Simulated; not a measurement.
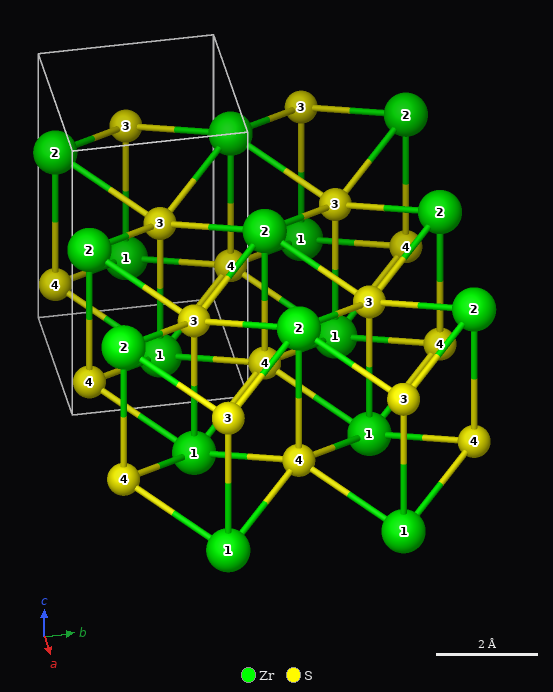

The starting point is a symmetric starting cell of ZrS. Style: ball-and-stick. Shown: the cell of the calculation, repeated 3 × 2 × 1 with one cell outlined, from a free direction.

Method: DFT PBE, scalar-relativistic, plane waves, PAW. Settings: plane-wave cutoff 420 eV; k-point mesh 12 × 12 × 8; occupations gaussian; smearing width 0.1 eV; no spin polarisation.

Now this is done to it. The cell is strained by −0.6 % along c and +5.4 % across it (volume +10.4 %) and atoms are displaced by up to 0.19 Å (root mean square over those that move 0.15 Å) relative to the cell: S4 0.19 Å along +c, Zr2 0.09 Å along −c. No relaxation follows. The starting cell wasn't computed here and needn't be at equilibrium, so the pressure needn't be due to the change alone.

Predict the response.

Answer. The pressure is −15.6 GPa (not all of it need come from the change, since the unchanged cell can be under pressure at this level too). The principal stresses (compression positive) are −12.3 GPa along c and −17.3 GPa across it. The largest forces, 0.61 eV/Å, act on S3 and S4; on S4 it points along −c. The forces mostly point back along the displacements (cosine −0.86). Some distances before and after: S–Zr 3.155 → 2.856 to 3.417 Å, S–Zr 2.622 → 2.780 Å. The space group stays P4/nmm (No. 129).

Drawn alike, the variant:

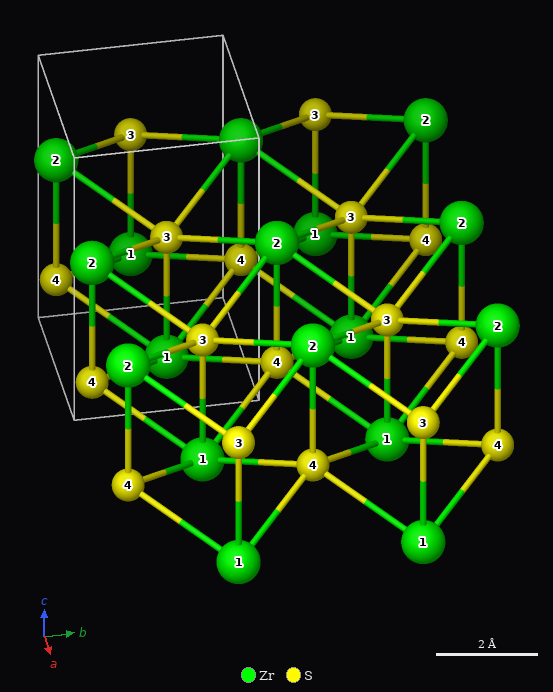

Cost: the PBE single point behind this (4 atoms in its input) took 8.1 s on one thread (processor not recorded). The program was a development build.
